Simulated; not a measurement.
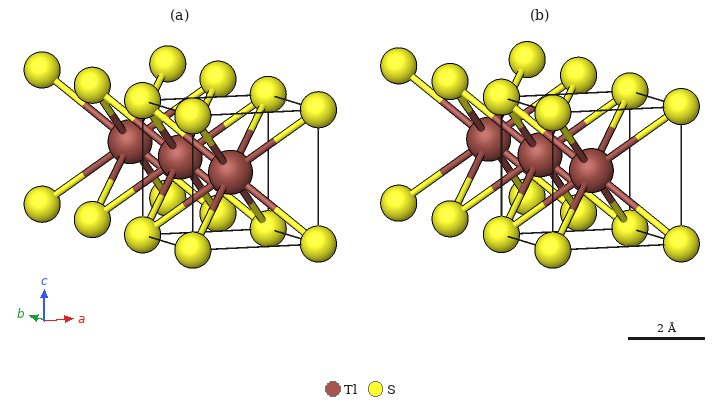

Left: a symmetric starting cell of TlS. Right: the same structure after one change, at the same scale. The picture is a ball-and-stick view of the cell of the calculation, repeated 1 × 3 × 1 with one cell outlined, seen slightly off an axis.

All numbers below come from an electronic-structure code, DFT PBEsol, scalar-relativistic, plane waves, PAW. Set-up: plane-wave cutoff 420 eV; k-point mesh 12 × 12 × 12; occupations gaussian; smearing width 0.1 eV; no spin polarisation.

### What distinguishes the right structure from the left one?

All lengths are scaled by +2.3 % (volume +7.0 %), the atoms keeping their fractional coordinates. No relaxation follows. The starting cell wasn't computed here and needn't be at equilibrium, so pressure and forces aren't due to the change alone.

### And its effect?

Among the bonded contacts that change: S–Tl 3.114 → 3.185 Å. The space group stays Pm-3m (No. 221). The pressure is −5.6 GPa (not all of it need come from the change, since the unchanged cell can be under pressure at this level too). All forces vanish by symmetry.

Timing: the PBEsol single point behind this (2 atoms in its input) took 6.1 s on one thread (processor not recorded). Launch command: `dft run input.yaml --threads 1 --pin off --max-ram 1331MiB --backend cpu --events-out ev --progress --plain --runs-dir out`. The program was a development build.
